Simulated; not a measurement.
**Mending a single-point calculation on Al**

System: Al (P1, 8 atoms in the cell).
Method of the first run: DFT, PBEsol, plane waves, PAW, Ueff = 4 eV on Al f.

The structure derives from a Materials Project entry. Text and figures count atoms from 1; the logs count them from 0 in places.

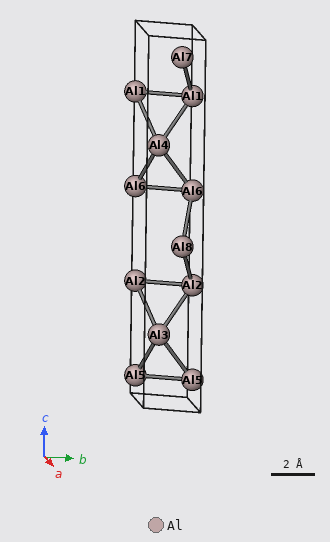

The structure (ball-and-stick view of the cell of the calculation, set on other vectors, seen slightly off an axis; atoms are numbered from 1 in the order of the input). An atom can appear more than once, as a periodic image.

Input file, the first run:
```yaml
crystal:
  lattice:
    - [-2.8362844918, 0.0, 0.0]
    - [-1.4181422459, -2.4562944223, 0.0]
    - [-1.1345137967, 0.0, 18.6442989101]
  atoms:
    - { symbol: Al, position: [-0.075, 0.0, 0.1875] }
    - { symbol: Al, position: [-0.275, 0.0, 0.6875] }
    - { symbol: Al, position: [0.0083333333, 0.3333333333, 0.8125] }
    - { symbol: Al, position: [0.2083333333, 0.3333333333, 0.3125] }
    - { symbol: Al, position: [-0.375, 0.0, 0.9375] }
    - { symbol: Al, position: [-0.175, 0.0, 0.4375] }
    - { symbol: Al, position: [0.6416666667, 0.6666666667, 0.0625] }
    - { symbol: Al, position: [0.4416666667, 0.6666666667, 0.5625] }
basis:
  ecutwfc: 420
kpoints:
  mp_grid: { grid: [19, 19, 3] }
hamiltonian:
  xc: pbesol
  hubbard: { sites: [{ species: Al, l: f, u_eff: 4.0 }] }
scf:
  occupations: { method: gaussian, width: 0.15 }
  max_iter: 60
output:
  forces: true
  eigenvalues: true
  stress: true
```

Launched with:
```bash
dft run input.yaml --threads 2 --pin off --max-ram 5120MiB --backend cpu --events-out ev --progress --plain --runs-dir out
```

Hardware: 2 threads of AMD EPYC (Zen 5), 32 GiB of memory available, shared host.

Output (the first run):
```
Error: inconsistent input (hamiltonian.hubbard.sites[].l, hamiltonian.hubbard.sites[].shell): the file of Al doesn't list 4f, and it can't be added: PBE doesn't bind the shell 4f of the free atom, whose level lies at +1.02 eV. Type an atom or ion with it (hamiltonian.pseudopotentials.projection_atoms), take another file or name another shell
```

Q: Diagnose this run and give a change of the input that cures it.

A: A setting was made wrong on purpose: a U on a shell that isn't there (`hamiltonian.hubbard`). The program refused the input: “inconsistent input (hamiltonian.hubbard.sites[].l, hamiltonian.hubbard.sites[].shell): the file of Al doesn't list 4f, and it can't be added: PBE doesn't bind the shell 4f of the free atom, whose level lies at +1.02 eV …”

A run of the same system that converges differs from this input as follows (lines with − go, lines with + come):
```diff
-  hubbard: { sites: [{ species: Al, l: f, u_eff: 4.0 }] }
-  max_iter: 60
+  write_density: true
+  write_potential: true
+  elf: true
+  volumetric_format: npy
```

Output, shortened to warnings, some set-up lines, iterations and results (the second run):
```
Basis set: ecut = 420 eV, 2569 PW (Γ), exchange–correlation on 40×40×250 points (8 copies of the dense FFT grid, shifted against one another)
Symmetry: 1 space group operations
k-points: 542 of 1083 (time reversal used)
Initial density: superposition of atomic densities (neutral atoms: chi_scale 0, normalization atom), corrected by the library's trained network
[...]
SCF iter   1: F=—  HF=-4196.097541 eV  |F-HF|=—  |Δ(HF+E_count)|=         —  Δρ=1.35e-3  dr2=4.66e-3  ethr=1.77e-3  ⟨swp⟩=6.4  Hψ=63612  notcnv=0  defer=12
SCF iter   2: F=—  HF=-4196.097362 eV  |F-HF|=—  |Δ(HF+E_count)|=   1.79e-4  Δρ=8.09e-4  dr2=1.42e-3  ethr=1.94e-5  ⟨swp⟩=1.5  Hψ=15876  notcnv=0  defer=13
SCF iter   3: F=—  HF=-4196.097159 eV  |F-HF|=—  |Δ(HF+E_count)|=   2.04e-4  Δρ=8.19e-5  dr2=1.79e-5  ethr=5.92e-6  ⟨swp⟩=1.3  Hψ=11323  notcnv=0  defer=13
SCF iter   4: F=—  HF=-4196.097134 eV  |F-HF|=—  |Δ(HF+E_count)|=   2.50e-5  Δρ=1.57e-5  dr2=4.36e-7  ethr=7.45e-8  ⟨swp⟩=2.2  Hψ=15575  notcnv=0  defer=13
SCF iter   5: F=-4196.097134 eV  HF=-4196.097134 eV  |F-HF|=1.05e-8  |Δ(HF+E_count)|=   1.40e-7  Δρ=3.29e-6  dr2=1.84e-8  ethr=1.82e-9  ⟨swp⟩=1.4  Hψ=11671  notcnv=0  defer=13
SCF iter   6: F=-4196.097134 eV  HF=-4196.097134 eV  |F-HF|=2.66e-10  |Δ(HF+E_count)|=   5.35e-9  Δρ=4.95e-7  dr2=4.53e-10  ethr=7.69e-11  ⟨swp⟩=8.4  Hψ=63021  notcnv=0
SCF 1 converged in 6 iterations: F = -4196.097134 eV  dr2 = 4.53e-10
SCF converged after 6 iterations
Free energy (F): -4196.097134 eV
Harris-Foulkes:  -4196.097134 eV  (|F-HF|=2.66e-10)
Internal energy: -4196.060168 eV  (E = F + TS)
E sigma→0 (E₀):  -4196.078651 eV
Entropy (-TS):   -0.036966 eV (-4.621 meV/atom)
Fermi energy:    8.032153 eV
--- Per-component energies (eV) ---
  E_band       = 86.074618
  E_kinetic    = 184.729235
  E_local      = 79.256586  (includes V_loc(G=0)·N_el)
  E_nonlocal   = 83.887991
  E_hartree    = 0.895500
  E_xc         = -316.113146
  E_vxc        = -234.358858  (∫ρ·V_xc dr)
  E_paw        = -3638.013923  (= ΣΔE_a)
  E_vpaw       = -29.231304  (= ΣTr[D̂ρ^β])
  E_aug_tail   = -0.000020  (compensation charges beyond the density's cutoff)
  E_ewald      = -590.855504
  E_core_change = 0.153112  (= ΣΔE_core)
  E_smearing   = -0.036966  (= −TS)
  E_closure    = 0.000000  (closes the sum)
  Σ components = -4196.097134   (vs F -4196.097134, Δ=0.00e0)
--- Forces (eV/Å), atoms counted from 1 ---
  atom   1  Al    -0.01896706     0.01515950    -0.05755585
  atom   2  Al    -0.00336502    -0.01363968     0.00021519
  atom   3  Al    -0.01474796     0.03022527    -0.01768786
  atom   4  Al     0.00090898    -0.01246748     0.01071479
  atom   5  Al    -0.13703637    -0.47738698    -0.77454095
  atom   6  Al    -0.00207865    -0.00060980     0.01036913
  atom   7  Al     0.17401247     0.45932767     0.83395412
  atom   8  Al     0.00127355    -0.00060810    -0.00546873
  max |Σ_I F_I| component: 3.92e-7 eV/Å
--- Stress (GPa, compression-positive) ---
        0.083055       0.088715       0.573796
        0.088715       0.299987       1.251247
        0.573796       1.251247       2.358458
  P = ⅓ Tr σ = 0.9138 GPa (9.138 kbar)
```

The two runs side by side:

| quantity | the first run | the second run |
| --- | --- | --- |
| outcome | refused | converged |
| free energy per atom (eV) | – | −524.5121 |
| gap on the mesh (eV) | – | 0.00 |
| pressure (GPa) | – | 0.91 |
| volume per atom (Å³) | – | 16.24 |
| largest force (eV/Å) | – | 0.968 |
| SCF iterations | – | 6 |
| irreducible k-points | – | 542 |
| plane waves at Γ | – | 2569 |
